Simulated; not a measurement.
Geometry relaxation of TaN (part 2 of 3)

TaN (slab, 8 atoms in the cell); DFT r2SCAN, scalar-relativistic, plane waves, PAW, no spin polarisation; cutoff 500 eV, 10×8×1 k-mesh, Gaussian smearing of 0.1 eV. The structure derives from an entry of the Crystallography Open Database. The input holds or restrains some coordinates. Forces given for the steps count only the free coordinates. It belongs to a series of runs on one base structure; here: clean slab, lower half held.

Geometry of the input (Å; fractional positions):
```
2.9362  0.0000  0.0000
-1.4681  3.8454  0.0000
0.0000  0.0000  23.0404
Ta 0.4322  0.8644  0.3689
N  0.7186  0.4373  0.3827
Ta 0.1508  0.3017  0.4517
N  0.4373  0.8745  0.4655
Ta 0.8695  0.7389  0.5345
N  0.1559  0.3118  0.5483
Ta 0.5881  0.1762  0.6173
N  0.8745  0.7491  0.6311
```

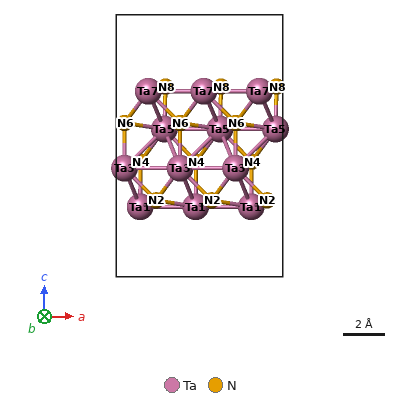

**Figure 1.** The geometry at step 3 of the log (ball-and-stick view of the 3 × 1 repeat of the cell, with the vacuum cut short, along the b axis; atoms are numbered from 1 in the order of the input).

Log, continued
```
SCF iter   1: F=—  HF=-41321.911160 eV  |F-HF|=—  |Δ(HF+E_count)|=         —  Δρ=8.29e-3  dr2=5.95e-1  dr2_τ=4.20e-1  ethr=1.77e-3  p=-0.012 e·Å  D=-8.39e-3 V/Å  ΔV_dip=0.19 eV  dr2_dipole=2.76e-1  V_vac-E_F(+/−)=4.04/3.85 eV  ⟨swp⟩=9.0  Hψ=10073  notcnv=0
efield: sawtooth ramp at fractional position 0.9800 (placed from the atoms, in the widest stretch of the axis that holds none; the zero of the levels goes with the place), width 0.0400; the density the first Hamiltonian is built on has a dipole p = -0.012 e·Å; the dipole correction subtracts the counter field D = -8.39e-3 V/Å, which shifts the + side's vacuum level by +0.19 eV against the − side's; the planar-averaged density in the ramp window peaks in size at 2.2e-5 e/Å³
preconditioner: auto → LDOS  [metal: Δε(μ)=0.007 eV  Ē_g=9.000 eV  σ=0.100 eV  W_gap=0.04  n_scr=38 (ndim 8)  ℏωp=14.6 eV  f_vac=0.584  D(μ)=3.60/eV (n_scr^D=10)  β→1.0]
SCF iter   2: F=—  HF=-41322.214511 eV  |F-HF|=—  |Δ(HF+E_count)|=   3.03e-1  Δρ=3.42e-3  dr2=7.79e-2  dr2_τ=4.82e-3  ethr=8.27e-4  p=0.036 e·Å  D=2.49e-2 V/Å  ΔV_dip=-0.57 eV  dr2_dipole=7.49e-5  V_vac-E_F(+/−)=3.45/4.02 eV  ⟨swp⟩=3.3  Hψ=3251  notcnv=0  defer=118
SCF iter   3: F=—  HF=-41322.217518 eV  |F-HF|=—  |Δ(HF+E_count)|=   3.01e-3  Δρ=2.35e-3  dr2=6.20e-2  dr2_τ=2.38e-3  ethr=1.08e-4  p=0.020 e·Å  D=1.37e-2 V/Å  ΔV_dip=-0.32 eV  dr2_dipole=2.84e-2  V_vac-E_F(+/−)=3.72/4.04 eV  ⟨swp⟩=2.0  Hψ=2816  notcnv=0  defer=118
SCF iter   4: F=—  HF=-41322.214045 eV  |F-HF|=—  |Δ(HF+E_count)|=   3.47e-3  Δρ=5.92e-4  dr2=4.17e-3  dr2_τ=2.16e-4  ethr=8.60e-5  p=0.028 e·Å  D=1.91e-2 V/Å  ΔV_dip=-0.44 eV  dr2_dipole=1.16e-3  V_vac-E_F(+/−)=3.64/4.08 eV  ⟨swp⟩=2.0  Hψ=2304  notcnv=0  defer=118
SCF iter   5: F=—  HF=-41322.214344 eV  |F-HF|=—  |Δ(HF+E_count)|=   3.00e-4  Δρ=3.93e-4  dr2=9.65e-4  dr2_τ=7.88e-5  ethr=5.79e-6  p=0.030 e·Å  D=2.07e-2 V/Å  ΔV_dip=-0.48 eV  dr2_dipole=1.63e-4  V_vac-E_F(+/−)=3.63/4.11 eV  ⟨swp⟩=2.2  Hψ=2681  notcnv=0  defer=118
SCF iter   6: F=—  HF=-41322.214403 eV  |F-HF|=—  |Δ(HF+E_count)|=   5.91e-5  Δρ=1.60e-4  dr2=1.88e-4  dr2_τ=9.89e-6  ethr=1.34e-6  p=0.030 e·Å  D=2.11e-2 V/Å  ΔV_dip=-0.49 eV  dr2_dipole=4.64e-5  V_vac-E_F(+/−)=3.63/4.12 eV  ⟨swp⟩=2.0  Hψ=2576  notcnv=0  defer=118
SCF iter   7: F=—  HF=-41322.214434 eV  |F-HF|=—  |Δ(HF+E_count)|=   3.04e-5  Δρ=7.90e-5  dr2=3.28e-5  dr2_τ=3.66e-6  ethr=2.61e-7  p=0.031 e·Å  D=2.18e-2 V/Å  ΔV_dip=-0.50 eV  dr2_dipole=1.96e-6  V_vac-E_F(+/−)=3.63/4.13 eV  ⟨swp⟩=2.5  Hψ=2610  notcnv=0  defer=118
SCF iter   8: F=-41322.214441 eV  HF=-41322.214439 eV  |F-HF|=1.40e-6  |Δ(HF+E_count)|=   5.48e-6  Δρ=2.33e-5  dr2=4.05e-6  dr2_τ=1.67e-7  ethr=3.12e-8  p=0.032 e·Å  D=2.20e-2 V/Å  ΔV_dip=-0.51 eV  dr2_dipole=1.10e-7  V_vac-E_F(+/−)=3.63/4.14 eV  ⟨swp⟩=26.6  Hψ=23454  notcnv=0
SCF 1 converged in 8 iterations: F = -41322.214441 eV  dr2 = 4.05e-6
  greatest PAW one-centre occupation: 0.998 electrons in one spin orbital (limit 2), on the Ta atom at site 6 (counted from 0), in its partial waves of l = 0
relax step   1: F+E_penalty+E_count = -41322.21444065 eV  Δ(F+E_penalty+E_count) = +0.000e0 eV  max|allowed force component| = 1.635e0 eV/Å  Δτ_max = 0.0000 Å  (8 SCF iters, dr2 threshold 2.25e-5 eV, accepted)
Initial density: handed on by an earlier stage of this run
Initial wavefunctions: those handed on with the density
iter 1 solved again at ethr=1.67e-4 eV; its pass at ethr=3.10e-3 eV (dr2=1.20e-1 eV) is discarded
SCF iter   1: F=—  HF=-41322.238945 eV  |F-HF|=—  |Δ(HF+E_count)|=         —  Δρ=5.09e-3  dr2=1.12e-1  dr2_τ=5.13e-1  ethr=1.67e-4  p=0.032 e·Å  D=2.20e-2 V/Å  ΔV_dip=-0.51 eV  dr2_dipole=1.15e-2  V_vac-E_F(+/−)=3.63/4.13 eV  ⟨swp⟩=2.1  Hψ=6726  notcnv=0  defer=103
efield: sawtooth ramp at fractional position 0.9800 (handed on by an earlier solve), width 0.0400; the density the first Hamiltonian is built on has a dipole p = 0.032 e·Å; the dipole correction subtracts the counter field D = 2.20e-2 V/Å, which shifts the + side's vacuum level by -0.51 eV against the − side's; the planar-averaged density in the ramp window peaks in size at 2.9e-6 e/Å³
preconditioner: auto → LDOS  [metal: Δε(μ)=0.015 eV  Ē_g=9.030 eV  σ=0.100 eV  W_gap=0.09  n_scr=38 (ndim 8)  ℏωp=14.6 eV  f_vac=0.585  D(μ)=4.99/eV (n_scr^D=26)  β→1.0]
SCF iter   2: F=—  HF=-41322.394239 eV  |F-HF|=—  |Δ(HF+E_count)|=   1.55e-1  Δρ=3.11e-3  dr2=6.26e-2  dr2_τ=2.35e-3  ethr=1.56e-4  p=0.053 e·Å  D=3.70e-2 V/Å  ΔV_dip=-0.85 eV  dr2_dipole=4.51e-3  V_vac-E_F(+/−)=3.29/4.14 eV  ⟨swp⟩=3.2  Hψ=3985  notcnv=0  defer=103
SCF iter   3: F=—  HF=-41322.379591 eV  |F-HF|=—  |Δ(HF+E_count)|=   1.46e-2  Δρ=7.74e-4  dr2=1.83e-3  dr2_τ=1.75e-4  ethr=8.70e-5  p=0.043 e·Å  D=3.00e-2 V/Å  ΔV_dip=-0.69 eV  dr2_dipole=7.09e-5  V_vac-E_F(+/−)=3.46/4.15 eV  ⟨swp⟩=2.1  Hψ=3355  notcnv=0  defer=103
SCF iter   4: F=—  HF=-41322.379852 eV  |F-HF|=—  |Δ(HF+E_count)|=   2.61e-4  Δρ=2.34e-4  dr2=3.53e-4  dr2_τ=1.16e-5  ethr=2.54e-6  p=0.043 e·Å  D=2.97e-2 V/Å  ΔV_dip=-0.69 eV  dr2_dipole=4.15e-5  V_vac-E_F(+/−)=3.46/4.15 eV  ⟨swp⟩=3.2  Hψ=3723  notcnv=0  defer=101
SCF iter   5: F=—  HF=-41322.379910 eV  |F-HF|=—  |Δ(HF+E_count)|=   5.81e-5  Δρ=1.17e-4  dr2=9.06e-5  dr2_τ=4.33e-6  ethr=1.39e-7  p=0.042 e·Å  D=2.96e-2 V/Å  ΔV_dip=-0.68 eV  dr2_dipole=1.82e-6  V_vac-E_F(+/−)=3.47/4.15 eV  ⟨swp⟩=28.7  Hψ=24139  notcnv=0
SCF iter   6: F=-41322.379906 eV  HF=-41322.379910 eV  |F-HF|=3.71e-6  |Δ(HF+E_count)|=   4.81e-7  Δρ=3.12e-5  dr2=8.49e-6  dr2_τ=3.54e-7  ethr=1.26e-7  p=0.042 e·Å  D=2.94e-2 V/Å  ΔV_dip=-0.68 eV  dr2_dipole=4.28e-7  V_vac-E_F(+/−)=3.48/4.16 eV  ⟨swp⟩=20.5  Hψ=22742  notcnv=0
SCF 2 converged in 6 iterations: F = -41322.379906 eV  dr2 = 8.49e-6
relax step   2: F+E_penalty+E_count = -41322.37990588 eV  Δ(F+E_penalty+E_count) = -1.655e-1 eV  max|allowed force component| = 1.018e0 eV/Å  Δτ_max = 0.0987 Å  (6 SCF iters, dr2 threshold 1.00e-4 eV, accepted)
SCF iter   1: F=—  HF=-41322.291852 eV  |F-HF|=—  |Δ(HF+E_count)|=         —  Δρ=4.34e-3  dr2=3.77e-1  dr2_τ=4.94e-1  ethr=1.20e-3  p=0.042 e·Å  D=2.94e-2 V/Å  ΔV_dip=-0.68 eV  dr2_dipole=1.79e-1  V_vac-E_F(+/−)=3.46/4.13 eV  ⟨swp⟩=5.0  Hψ=4187  notcnv=0  defer=95
efield: sawtooth ramp at fractional position 0.9800 (handed on by an earlier solve), width 0.0400; the density the first Hamiltonian is built on has a dipole p = 0.042 e·Å; the dipole correction subtracts the counter field D = 2.94e-2 V/Å, which shifts the + side's vacuum level by -0.68 eV against the − side's; the planar-averaged density in the ramp window peaks in size at 3.4e-6 e/Å³
preconditioner: auto → LDOS  [metal: Δε(μ)=0.059 eV  Ē_g=9.062 eV  σ=0.100 eV  W_gap=0.32  n_scr=38 (ndim 8)  ℏωp=14.6 eV  f_vac=0.585  D(μ)=4.28/eV (n_scr^D=22)  β→1.0]
SCF iter   2: F=—  HF=-41322.436326 eV  |F-HF|=—  |Δ(HF+E_count)|=   1.44e-1  Δρ=2.02e-3  dr2=4.36e-2  dr2_τ=1.54e-3  ethr=5.24e-4  p=0.054 e·Å  D=3.74e-2 V/Å  ΔV_dip=-0.86 eV  dr2_dipole=1.62e-2  V_vac-E_F(+/−)=3.34/4.20 eV  ⟨swp⟩=2.1  Hψ=2968  notcnv=0  defer=98
SCF iter   3: F=—  HF=-41322.432325 eV  |F-HF|=—  |Δ(HF+E_count)|=   4.00e-3  Δρ=6.97e-4  dr2=2.15e-3  dr2_τ=1.93e-4  ethr=6.05e-5  p=0.048 e·Å  D=3.34e-2 V/Å  ΔV_dip=-0.77 eV  dr2_dipole=5.52e-6  V_vac-E_F(+/−)=3.42/4.19 eV  ⟨swp⟩=3.2  Hψ=3547  notcnv=0  defer=98
SCF iter   4: F=—  HF=-41322.432067 eV  |F-HF|=—  |Δ(HF+E_count)|=   2.58e-4  Δρ=2.34e-4  dr2=3.19e-4  dr2_τ=1.84e-5  ethr=2.99e-6  p=0.048 e·Å  D=3.33e-2 V/Å  ΔV_dip=-0.77 eV  dr2_dipole=2.66e-5  V_vac-E_F(+/−)=3.43/4.19 eV  ⟨swp⟩=2.5  Hψ=3219  notcnv=0  defer=97
SCF iter   5: F=—  HF=-41322.432127 eV  |F-HF|=—  |Δ(HF+E_count)|=   5.97e-5  Δρ=9.35e-5  dr2=7.61e-5  dr2_τ=2.70e-6  ethr=4.44e-7  p=0.047 e·Å  D=3.25e-2 V/Å  ΔV_dip=-0.75 eV  dr2_dipole=9.74e-6  V_vac-E_F(+/−)=3.45/4.20 eV  ⟨swp⟩=2.7  Hψ=3371  notcnv=0  defer=97
SCF iter   6: F=-41322.432126 eV  HF=-41322.432133 eV  |F-HF|=6.26e-6  |Δ(HF+E_count)|=   5.75e-6  Δρ=3.68e-5  dr2=1.15e-5  dr2_τ=5.03e-7  ethr=9.00e-8  p=0.046 e·Å  D=3.21e-2 V/Å  ΔV_dip=-0.74 eV  dr2_dipole=1.79e-6  V_vac-E_F(+/−)=3.46/4.20 eV  ⟨swp⟩=30.9  Hψ=24959  notcnv=0
SCF 3 converged in 6 iterations: F = -41322.432126 eV  dr2 = 1.15e-5
relax step   3: F+E_penalty+E_count = -41322.43212645 eV  Δ(F+E_penalty+E_count) = -5.222e-2 eV  max|allowed force component| = 4.940e-1 eV/Å  Δτ_max = 0.0542 Å  (6 SCF iters, dr2 threshold 6.48e-5 eV, accepted)
iter 1 solved again at ethr=7.27e-5 eV; its pass at ethr=3.10e-3 eV (dr2=5.23e-2 eV) is discarded
SCF iter   1: F=—  HF=-41322.383972 eV  |F-HF|=—  |Δ(HF+E_count)|=         —  Δρ=4.03e-3  dr2=5.22e-2  dr2_τ=2.80e-1  ethr=7.27e-5  p=0.046 e·Å  D=3.21e-2 V/Å  ΔV_dip=-0.74 eV  dr2_dipole=8.31e-5  V_vac-E_F(+/−)=3.46/4.20 eV  ⟨swp⟩=2.0  Hψ=6631  notcnv=0  defer=107
efield: sawtooth ramp at fractional position 0.9800 (handed on by an earlier solve), width 0.0400; the density the first Hamiltonian is built on has a dipole p = 0.046 e·Å; the dipole correction subtracts the counter field D = 3.21e-2 V/Å, which shifts the + side's vacuum level by -0.74 eV against the − side's; the planar-averaged density in the ramp window peaks in size at 3.2e-6 e/Å³
preconditioner: auto → LDOS  [metal: Δε(μ)=0.046 eV  Ē_g=9.082 eV  σ=0.100 eV  W_gap=0.25  n_scr=38 (ndim 8)  ℏωp=14.6 eV  f_vac=0.585  D(μ)=5.17/eV (n_scr^D=26)  β→1.0]
SCF iter   2: F=—  HF=-41322.420762 eV  |F-HF|=—  |Δ(HF+E_count)|=   3.68e-2  Δρ=2.19e-3  dr2=3.25e-2  dr2_τ=1.23e-3  ethr=7.24e-5  p=0.041 e·Å  D=2.82e-2 V/Å  ΔV_dip=-0.65 eV  dr2_dipole=8.91e-3  V_vac-E_F(+/−)=3.56/4.21 eV  ⟨swp⟩=2.0  Hψ=3291  notcnv=0  defer=107
SCF iter   3: F=—  HF=-41322.416602 eV  |F-HF|=—  |Δ(HF+E_count)|=   4.16e-3  Δρ=5.47e-4  dr2=3.72e-3  dr2_τ=8.10e-5  ethr=4.52e-5  p=0.041 e·Å  D=2.87e-2 V/Å  ΔV_dip=-0.66 eV  dr2_dipole=9.84e-4  V_vac-E_F(+/−)=3.56/4.22 eV  ⟨swp⟩=2.0  Hψ=2577  notcnv=0  defer=108
SCF iter   4: F=—  HF=-41322.416900 eV  |F-HF|=—  |Δ(HF+E_count)|=   2.98e-4  Δρ=5.63e-4  dr2=1.71e-3  dr2_τ=1.34e-4  ethr=5.17e-6  p=0.039 e·Å  D=2.74e-2 V/Å  ΔV_dip=-0.63 eV  dr2_dipole=3.83e-4  V_vac-E_F(+/−)=3.60/4.23 eV  ⟨swp⟩=2.8  Hψ=3203  notcnv=0  defer=108
SCF iter   5: F=—  HF=-41322.416655 eV  |F-HF|=—  |Δ(HF+E_count)|=   2.45e-4  Δρ=1.03e-4  dr2=1.09e-4  dr2_τ=3.81e-6  ethr=2.38e-6  p=0.039 e·Å  D=2.74e-2 V/Å  ΔV_dip=-0.63 eV  dr2_dipole=4.39e-5  V_vac-E_F(+/−)=3.60/4.24 eV  ⟨swp⟩=2.0  Hψ=2497  notcnv=0  defer=108
SCF iter   6: F=-41322.416657 eV  HF=-41322.416665 eV  |F-HF|=8.52e-6  |Δ(HF+E_count)|=   1.01e-5  Δρ=4.78e-5  dr2=1.12e-5  dr2_τ=1.77e-6  ethr=7.98e-8  p=0.039 e·Å  D=2.74e-2 V/Å  ΔV_dip=-0.63 eV  dr2_dipole=1.75e-7  V_vac-E_F(+/−)=3.61/4.24 eV  ⟨swp⟩=28.1  Hψ=23337  notcnv=0
SCF 4 converged in 6 iterations: F = -41322.416657 eV  dr2 = 1.12e-5
relax step   4: F+E_penalty+E_count = -41322.41665674 eV  Δ(F+E_penalty+E_count) = +1.547e-2 eV  max|allowed force component| = 7.328e-1 eV/Å  Δτ_max = 0.0693 Å  (6 SCF iters, dr2 threshold 5.75e-5 eV, rejected (line search))
SCF iter   1: F=—  HF=-41322.412551 eV  |F-HF|=—  |Δ(HF+E_count)|=         —  Δρ=2.56e-3  dr2=1.92e-2  dr2_τ=1.37e-1  ethr=2.82e-4  p=0.039 e·Å  D=2.74e-2 V/Å  ΔV_dip=-0.63 eV  dr2_dipole=1.50e-4  V_vac-E_F(+/−)=3.61/4.24 eV  ⟨swp⟩=3.6  Hψ=3878  notcnv=0  defer=99
efield: sawtooth ramp at fractional position 0.9800 (handed on by an earlier solve), width 0.0400; the density the first Hamiltonian is built on has a dipole p = 0.039 e·Å; the dipole correction subtracts the counter field D = 2.74e-2 V/Å, which shifts the + side's vacuum level by -0.63 eV against the − side's; the planar-averaged density in the ramp window peaks in size at 3.4e-6 e/Å³
preconditioner: auto → LDOS  [metal: Δε(μ)=0.048 eV  Ē_g=9.069 eV  σ=0.100 eV  W_gap=0.26  n_scr=38 (ndim 8)  ℏωp=14.6 eV  f_vac=0.583  D(μ)=5.10/eV (n_scr^D=26)  β→1.0]
SCF iter   2: F=—  HF=-41322.449666 eV  |F-HF|=—  |Δ(HF+E_count)|=   3.71e-2  Δρ=1.47e-3  dr2=1.93e-2  dr2_τ=6.85e-4  ethr=2.67e-5  p=0.040 e·Å  D=2.79e-2 V/Å  ΔV_dip=-0.64 eV  dr2_dipole=3.88e-3  V_vac-E_F(+/−)=3.59/4.24 eV  ⟨swp⟩=3.0  Hψ=4104  notcnv=0  defer=97
SCF iter   3: F=—  HF=-41322.447129 eV  |F-HF|=—  |Δ(HF+E_count)|=   2.54e-3  Δρ=3.30e-4  dr2=1.54e-3  dr2_τ=2.69e-5  ethr=2.67e-5  p=0.041 e·Å  D=2.87e-2 V/Å  ΔV_dip=-0.66 eV  dr2_dipole=4.77e-4  V_vac-E_F(+/−)=3.57/4.23 eV  ⟨swp⟩=2.0  Hψ=2520  notcnv=0  defer=97
SCF iter   4: F=—  HF=-41322.447275 eV  |F-HF|=—  |Δ(HF+E_count)|=   1.46e-4  Δρ=3.13e-4  dr2=5.76e-4  dr2_τ=3.37e-5  ethr=2.14e-6  p=0.042 e·Å  D=2.92e-2 V/Å  ΔV_dip=-0.67 eV  dr2_dipole=6.31e-5  V_vac-E_F(+/−)=3.55/4.23 eV  ⟨swp⟩=2.4  Hψ=3113  notcnv=0  defer=97
SCF iter   5: F=—  HF=-41322.447171 eV  |F-HF|=—  |Δ(HF+E_count)|=   1.03e-4  Δρ=5.51e-5  dr2=2.77e-5  dr2_τ=1.26e-6  ethr=8.00e-7  p=0.042 e·Å  D=2.95e-2 V/Å  ΔV_dip=-0.68 eV  dr2_dipole=4.78e-6  V_vac-E_F(+/−)=3.54/4.22 eV  ⟨swp⟩=2.0  Hψ=2552  notcnv=0  defer=97
SCF iter   6: F=—  HF=-41322.447162 eV  |F-HF|=—  |Δ(HF+E_count)|=   9.71e-6  Δρ=2.27e-5  dr2=3.35e-6  dr2_τ=3.63e-7  ethr=3.85e-8  p=0.043 e·Å  D=2.96e-2 V/Å  ΔV_dip=-0.68 eV  dr2_dipole=3.24e-7  V_vac-E_F(+/−)=3.54/4.22 eV  ⟨swp⟩=2.8  Hψ=3661  notcnv=0  defer=97
SCF iter   7: F=—  HF=-41322.447162 eV  |F-HF|=—  |Δ(HF+E_count)|=   9.77e-8  Δρ=8.62e-6  dr2=4.65e-7  dr2_τ=2.67e-8  ethr=4.65e-9  p=0.043 e·Å  D=2.96e-2 V/Å  ΔV_dip=-0.68 eV  dr2_dipole=1.48e-8  V_vac-E_F(+/−)=3.54/4.22 eV  ⟨swp⟩=2.3  Hψ=3036  notcnv=0  defer=97
SCF iter   8: F=-41322.447162 eV  HF=-41322.447162 eV  |F-HF|=2.42e-8  |Δ(HF+E_count)|=   1.01e-7  Δρ=3.12e-6  dr2=6.35e-8  dr2_τ=3.94e-9  ethr=1.39e-10  p=0.043 e·Å  D=2.97e-2 V/Å  ΔV_dip=-0.68 eV  dr2_dipole=2.43e-9  V_vac-E_F(+/−)=3.54/4.22 eV  ⟨swp⟩=26.0  Hψ=19061  notcnv=0
SCF 5 converged in 8 iterations: F = -41322.447162 eV  dr2 = 6.35e-8
relax step   5: F+E_penalty+E_count = -41322.44716168 eV  Δ(F+E_penalty+E_count) = -1.504e-2 eV  max|allowed force component| = 7.998e-2 eV/Å  Δτ_max = 0.0337 Å  (8 SCF iters, accepted)
```

Run time: a run of the r2SCAN relaxation behind this (8 atoms in its input) took 7 min on 2 threads of Arm Neoverse V2, with a peak memory of 1.3 GiB. The command was `dft run input.yaml --threads 2 --pin off --max-ram 5120MiB --backend cpu --events-out ev --progress --plain --runs-dir out`. The host was shared, so the time is rough. The program was a development build.
